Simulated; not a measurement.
```cif
data_structure
_symmetry_space_group_name_H-M 'P 1'
_symmetry_Int_Tables_number 1
_cell_length_a 4.0348
_cell_length_b 6.5842
_cell_length_c 23.4246
_cell_angle_alpha 90.000
_cell_angle_beta 90.000
_cell_angle_gamma 107.842
_cell_volume 592.36
loop_
_atom_site_label
_atom_site_type_symbol
_atom_site_fract_x
_atom_site_fract_y
_atom_site_fract_z
_atom_site_occupancy
Si1 Si 0.64092 0.28183 0.36287 1
Ba1 Ba 0.34459 0.68917 0.37616 1
Si2 Si 0.04826 0.09652 0.38946 1
Si3 Si 0.98550 0.97100 0.48670 1
Ba2 Ba 0.68568 0.37139 0.50106 1
Si4 Si 0.39888 0.79871 0.51697 1
Si5 Si 0.30193 0.60454 0.60432 1
Ba3 Ba 0.00999 0.01997 0.62914 1
Si6 Si 0.72813 0.45798 0.64100 1
```

Relaxed with some atoms or directions held in place (force components of up to 0.4 eV/Å remain).

These are results of an electronic-structure code, DFT PBEsol, scalar-relativistic, plane waves, PAW, not measurements.

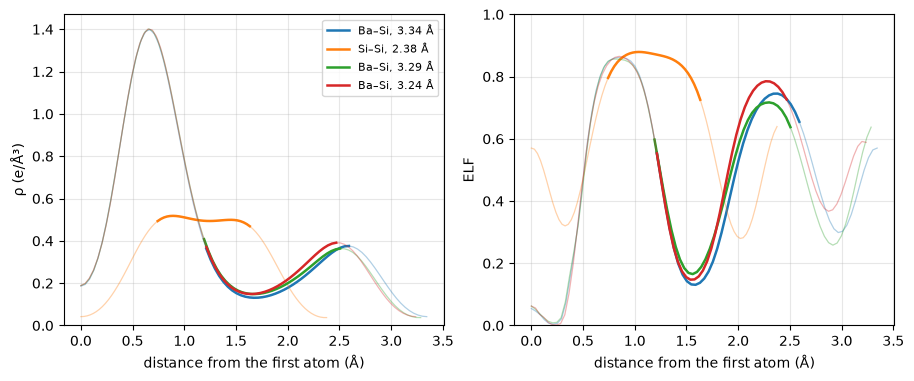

BaSi2 (slab). Valence electron density and electron localisation function along straight lines between neighbouring atoms. Thin, pale parts lie inside the atomic spheres.

The density is the valence pseudo-density of a PAW calculation; it isn't the true density close to the nuclei.

What can be read from the curves?

Ba–Si (3.34 Å): ρ is about 0.13 e/Å³ halfway; the ELF peaks at about 0.75 in the valence shell of Si, 1.0 Å from its nucleus, and drops to about 0.15 between the two atoms.
Si–Si (2.38 Å): ρ at the midpoint is about 0.49 e/Å³; the ELF peaks at about 0.90 between the atoms.
Ba–Si (3.29 Å): the density is about 0.15 e/Å³ at the midpoint; the ELF peaks at about 0.70 in the valence shell of Si, 1.0 Å from its nucleus, and drops to about 0.15 between the two atoms.
Ba–Si (3.24 Å): ρ is about 0.15 e/Å³ halfway; the ELF peaks at about 0.80 in the valence shell of Si, 1.0 Å from its nucleus, and drops to about 0.15 between the two atoms.

Run time: a run of the PBEsol relaxation behind this (9 atoms in its input) took 6.1 min on one thread of Intel Xeon Platinum 8259CL (Skylake/Cascade Lake), with a peak memory of 0.85 GiB. The command was `dft run input.yaml --threads 1 --pin off --max-ram 3072MiB --backend cpu --events-out ev --progress --plain --runs-dir out`. The host was shared, so the time is rough. The program was a development build.
